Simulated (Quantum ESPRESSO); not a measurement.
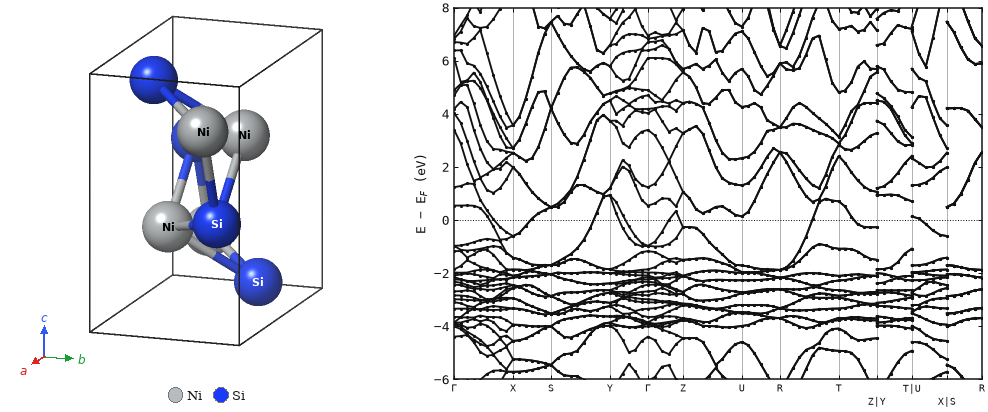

Band structure, beside the structure. Energies are counted from the Fermi level.

System: NiSi, space group Pnma (No. 62), 8 atoms in the cell.

Space group Pnma (No. 62). a = 5.173 Å, b = 3.338 Å, c = 5.605 Å, α = 90.00°, β = 90.00°, γ = 90.00°
```csv
atom,site,symmetry,x,y,z
Ni,4c,.m.,0.9922,0.7500,0.8125
Si,4c,.m.,0.6787,0.2500,0.9175
```

Quantum ESPRESSO 7.5; LDA, GBRV 1.5 LDA, collinear spin, ferromagnetic start that ends with little or no moment, no spin-orbit coupling, 3×5×3 k mesh, 612 eV cutoff, Fermi-Dirac smearing of 0.05 eV.

Q: Metal, semiconductor or insulator?

A: A metal: bands cross the Fermi level along this path.

Q: Which levels at Γ lie nearest to the Fermi level?

A: At Γ the nearest levels lie 0.97 eV below and 0.55 eV above the Fermi level.

The k mesh is coarse (spacing up to 0.40 Å⁻¹), so the values aren't converged. The cell is at −8 GPa in this functional. Bands are joined in order of energy, so crossings between the computed points show as kinks or gaps. In reduced coordinates of the cell that was run, X is (0, −0.5, 0), S is (−0.5, −0.5, 0), Y is (−0.5, 0, 0), Z is (0, 0, −0.5), U is (0, −0.5, −0.5), R is (−0.5, −0.5, −0.5) and T is (−0.5, 0, −0.5).

The Quantum ESPRESSO run behind this (8 atoms in its input) needed 7.9 min of wall time on 4 MPI ranks of Intel Xeon Platinum 8259CL (Skylake/Cascade Lake). The host was shared with other jobs.
